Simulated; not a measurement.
The coordinates of a crystal:

```
Eu Mg
1.0
     4.04133    0.00000    0.00000
     0.00000    4.04133    0.00000
     0.00000    0.00000    4.04133
Eu Mg
1 1
Direct
  0.50000 0.50000 0.50000
  0.00000 0.00000 0.00000
```

Summarise the structure in words.

Answer. The material is EuMg. The atoms follow space group Pm-3m (No. 221); the Bravais lattice is primitive cubic. Type of structure: caesium chloride (CsCl, B2) type. With Z = 1, the cell contains 1 Eu, 1 Mg. Around each Eu lie eight Mg in a cubic arrangement at 3.50 Å. Each Mg has eight Eu in a cubic arrangement at 3.50 Å. The bonds build a three-dimensional framework.

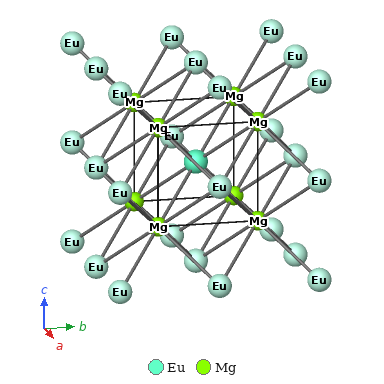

Crystal structure, ball-and-stick style, seen slightly off an axis. Lines trace the edges of the conventional unit cell. Periodic images bonded to atoms of the box are shown as well, in fainter colours.

The structure comes from a structure listed in the Materials Project. Earlier steps of the study may have refined or changed the cell and positions. It was run through an electronic-structure code as a DFT input.

The run behind this (2 atoms in its input) took 9.5 s on one thread of Intel Xeon 6975P-C (Granite Rapids), with a peak memory of 0.5 GiB. The command was `dft run input.yaml --threads 1 --pin off --max-ram 3072MiB --backend cpu --events-out ev --progress --plain --runs-dir out`. The host was shared with other jobs. The program was a development build.
